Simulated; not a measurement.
Input

```
crystal:
  lattice:
    - [7.7347822766, 0.0, 0.0]
    - [-3.8673911383, 6.6985179443, 0.0]
    - [0.0, 0.0, 30.2075791039]
  atoms:
    - { symbol: F, position: [0.5, 0.5, 0.2648341984] }
    - { symbol: F, position: [0.5, 0.0, 0.2648341984] }
    - { symbol: F, position: [0.0, 0.5, 0.2648341984] }
    - { symbol: F, position: [0.0, 0.0, 0.2648341984] }
    - { symbol: Ca, position: [0.3333333333, 0.1666666667, 0.290967637] }
    - { symbol: Ca, position: [0.3333333333, 0.6666666667, 0.290967637] }
    - { symbol: Ca, position: [0.8333333333, 0.1666666667, 0.290967637] }
    - { symbol: Ca, position: [0.8333333333, 0.6666666667, 0.290967637] }
    - { symbol: F, position: [0.6666666667, 0.3333333333, 0.3171010754] }
    - { symbol: F, position: [0.6666666667, 0.8333333333, 0.3171010754] }
    - { symbol: F, position: [0.1666666667, 0.3333333333, 0.3171010754] }
    - { symbol: F, position: [0.1666666667, 0.8333333333, 0.3171010754] }
    - { symbol: F, position: [0.8333333333, 0.6666666667, 0.3693679525] }
    - { symbol: F, position: [0.8333333333, 0.1666666667, 0.3693679525] }
    - { symbol: F, position: [0.3333333333, 0.6666666667, 0.3693679525] }
    - { symbol: F, position: [0.3333333333, 0.1666666667, 0.3693679525] }
    - { symbol: Ca, position: [0.6666666667, 0.3333333333, 0.3955561006] }
    - { symbol: Ca, position: [0.6666666667, 0.8333333333, 0.3955561006] }
    - { symbol: Ca, position: [0.1666666667, 0.3333333333, 0.3955561006] }
    - { symbol: Ca, position: [0.1666666667, 0.8333333333, 0.3955561006] }
    - { symbol: F, position: [0.0, 0.5, 0.4220157552] }
    - { symbol: F, position: [0.0, 0.0, 0.4220157552] }
    - { symbol: F, position: [0.5, 0.5, 0.4220157552] }
    - { symbol: F, position: [0.5, 0.0, 0.4220157552] }
    - { symbol: F, position: [0.1666666667, 0.8333333333, 0.4737228879] }
    - { symbol: F, position: [0.1666666667, 0.3333333333, 0.4737228879] }
    - { symbol: F, position: [0.6666666667, 0.8333333333, 0.4737228879] }
    - { symbol: F, position: [0.6666666667, 0.3333333333, 0.4737228879] }
    - { symbol: Ca, position: [0.0, 0.5, 0.5001881774] }
    - { symbol: Ca, position: [0.0, 0.0, 0.5001881774] }
    - { symbol: Ca, position: [0.5, 0.5, 0.5001881774] }
    - { symbol: Ca, position: [0.5, 0.0, 0.5001881774] }
    - { symbol: F, position: [0.3333333333, 0.6666666667, 0.5273219466] }
    - { symbol: F, position: [0.3333333333, 0.1666666667, 0.5273219466] }
    - { symbol: F, position: [0.8333333333, 0.6666666667, 0.5273219466] }
    - { symbol: F, position: [0.8333333333, 0.1666666667, 0.5273219466] }
    - { symbol: C, position: [0.5013949292, 0.0852856096, 0.6152833152] }
    - { symbol: C, position: [0.4995523069, -0.0269033422, 0.6569814598] }
    - { symbol: C, position: [0.5013949292, 0.0852856096, 0.6986796043] }
    - { symbol: H, position: [0.5, 0.0, 0.5855854703] }
    - { symbol: H, position: [0.3675101077, 0.1030376288, 0.614336533] }
    - { symbol: H, position: [0.6380269755, 0.2349418441, 0.614336533] }
    - { symbol: H, position: [0.6327368823, -0.0459976926, 0.6569814598] }
    - { symbol: H, position: [0.3636200606, -0.1772332128, 0.6569814598] }
    - { symbol: H, position: [0.5, 0.0, 0.7283741388] }
    - { symbol: H, position: [0.6380269755, 0.2349418441, 0.6996230761] }
    - { symbol: H, position: [0.3675101077, 0.1030376288, 0.6996230761] }
basis:
  ecutwfc: 420
kpoints:
  mp_grid: { grid: [3, 3, 1] }
hamiltonian:
  xc: pbe
  dispersion: d3bj
scf:
  occupations: { method: gaussian, width: 0.05 }
output:
  forces: true
  eigenvalues: true
  write_density: true
  write_potential: true
  elf: true
  volumetric_format: npy
relax:
  adjacent_minimum: "off"
  f_tol: 0.04
  max_steps: 100
  constraints: [{ sites: [0, 1, 2, 3, 4, 5, 6, 7, 8, 9, 10, 11, 12, 13, 14, 15] }]
efield:
  axis: 3
  dipole_correction: true
  ramp_width: 0.04
```

Command:

```sh
dft run input.yaml --threads 4 --pin off --max-ram 10240MiB --backend cpu --events-out ev --progress --plain --runs-dir out
```

The fields are those of the run's last geometry, not of the input's.

Method: DFT PBE+D3(BJ), scalar-relativistic, plane waves, PAW.

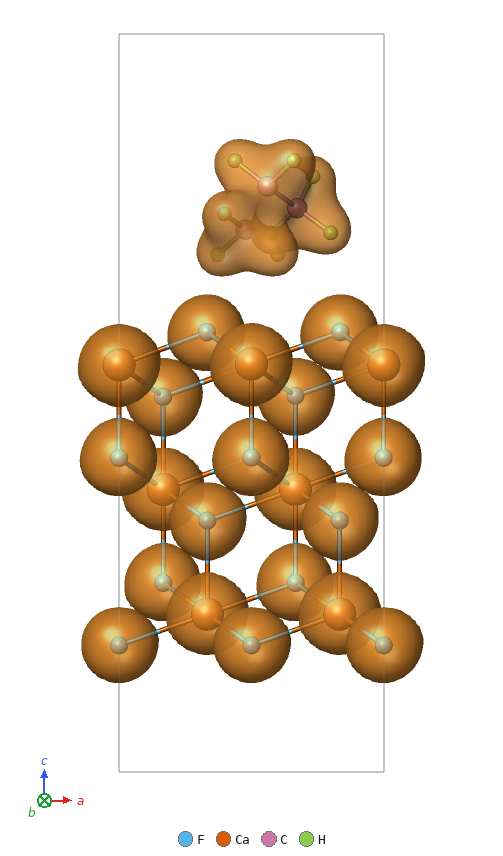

Ca12H8C3F24 (slab). Isosurface of the valence electron density at 0.3 e/Å³ (orange), seen along the b axis. Sticks mark near contacts.

Core electrons are frozen (PAW), and the valence fields are smoothed inside the atomic spheres.

> Which contacts does the surface bridge?

At this value the density breaks into separate islands; it holds about 85 % of the electrons treated as valence (semicore included). It bridges the sampled C–H (1.10 Å) and C–C (1.53 Å) contacts, where the density stays above the isovalue. It is pinched off along the sampled Ca–F (2.34 Å) and Ca–F (2.39 Å) contacts. On the grid the lowest density along these lines, outside the cores, is 1.9 e/Å³ (C–H, 1.10 Å), 1.6 e/Å³ (C–C, 1.53 Å), 0.24 e/Å³ (Ca–F, 2.34 Å) and 0.21 e/Å³ (Ca–F, 2.39 Å).

Cost: a run of the PBE+D3(BJ) relaxation behind this (47 atoms in its input) took 23 min of wall time on 4 threads of AMD EPYC 9R14 (Zen 4), with a peak memory of 5.8 GiB. The host was shared, and the program was a development build.
